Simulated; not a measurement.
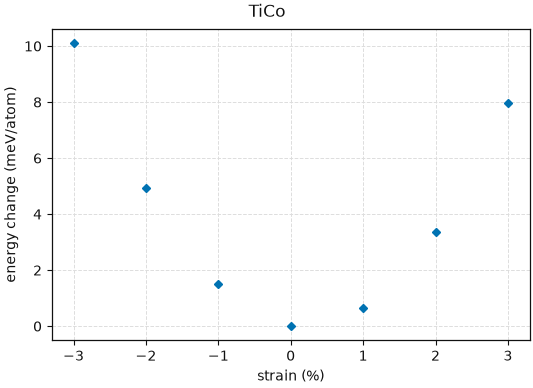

The figure shows the energy change against strain for TiCo, space group Pm-3m (No. 221).

Cell as given: a = 2.939 Å, b = 2.939 Å, c = 2.939 Å, α = 90.00°, β = 90.00°, γ = 90.00°; 2 atoms.

Computed with an electronic-structure code: energy, stress and cell of a relaxed crystal along a series of strains, atoms and what the cell freedom names relaxed within the symmetry; plane waves with PAW datasets, Γ-centred k mesh; energies extrapolated to zero smearing. Level: PBEsol, collinear spin. The state reached is ferromagnetic.

- wave cutoff: 420 eV
- k mesh: 18×18×18
- occupations: Gaussian
- smearing width: 0.1 eV
- strain kind: stretch along c with a and b held
- cell freedom: cell held, only c stretched

### Does the undistorted structure sit at the bottom of the curve?

Yes: the energy rises on both sides of the starting structure, which is therefore a minimum along this path.

### Is there a gap?

No, the levels on the k mesh show a metal at every point.

Keep in mind: given cell holds a small stress on this mesh.

The computed values:

```json
{"strain (%)": "-3", "energy change (meV/atom)": "10.10"}
{"strain (%)": "-2", "energy change (meV/atom)": "4.93"}
{"strain (%)": "-1", "energy change (meV/atom)": "1.51"}
{"strain (%)": "0", "energy change (meV/atom)": "0.00"}
{"strain (%)": "1", "energy change (meV/atom)": "0.64"}
{"strain (%)": "2", "energy change (meV/atom)": "3.36"}
{"strain (%)": "3", "energy change (meV/atom)": "7.96"}
```

Cost: 7 timed runs behind this (PBEsol single point; inputs of 2 atoms) needed 12 to 68 s of wall time each (median 59 s), on one thread of Intel Xeon 6975P-C (Granite Rapids) or Intel Xeon Platinum 8259CL (Skylake/Cascade Lake). Launch command: `dft run input.yaml --threads 1 --pin off --max-ram 2560MiB --backend cpu --events-out ev --progress --plain --runs-dir out`. The hosts were shared with other jobs. The program was a development build.
